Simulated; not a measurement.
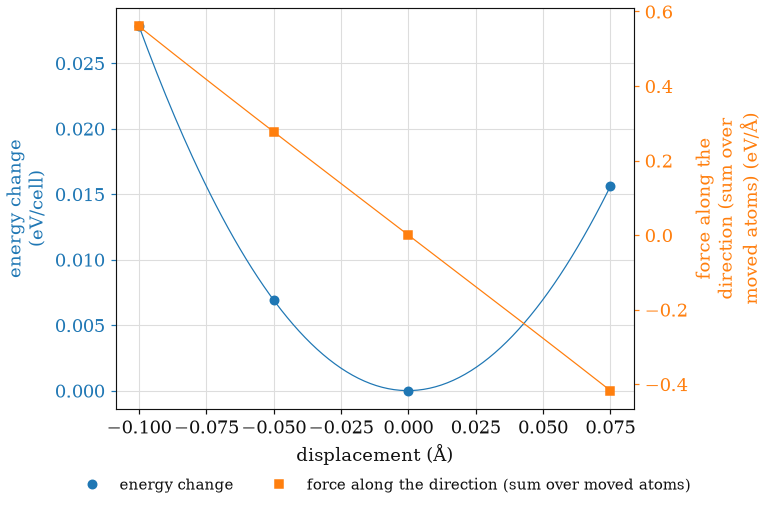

Plotted: energy change and force along the direction (sum over moved atoms) against displacement for TiZn, space group Pm-3m (No. 221).

The given structure:
```xyz
2
Lattice="3.1237 0.0000 0.0000 0.0000 3.1237 0.0000 0.0000 0.0000 3.1237" Properties=species:S:1:pos:R:3 pbc="T T T"
Ti    1.5619    1.5619    1.5619
Zn    0.0000    0.0000    0.0000
```

Method: all atoms of one element of a crystal moved along a line, all else fixed, by plane-wave density functional theory with PAW datasets, free energies less that of the undisturbed cell; scalar-relativistic. Level: r2SCAN, no spin polarisation.

```json
{"setting": "wave cutoff", "value": "500 eV"}
{"setting": "k mesh", "value": "16×16×16"}
{"setting": "occupations", "value": "Gaussian"}
{"setting": "smearing width", "value": "0.15 eV"}
{"setting": "k shift", "value": "(0, 0, 0) (mesh steps)"}
{"setting": "start", "value": "as given"}
{"setting": "moved element", "value": "Ti"}
{"setting": "direction", "value": "(-0.5774, -0.5774, -0.5774) (Cartesian unit vector)"}
```

### Is the starting structure at a minimum along this coordinate?

Yes: the energy rises on both sides of the starting structure, which is therefore a minimum along this path.

### Read off the course of the force along the direction (sum over moved atoms).

It falls from 0.5600 eV/Å at displacement −0.100 Å to −0.4174 eV/Å at 0.075 Å, and changes sign near 0.000 Å.

Note: reference crystal is not relaxed.

Time and hardware: 4 of the runs behind this (r2SCAN single point; inputs of 2 atoms) needed 17 to 70 s of wall time each, on one thread (processor not recorded). The program was a development build.
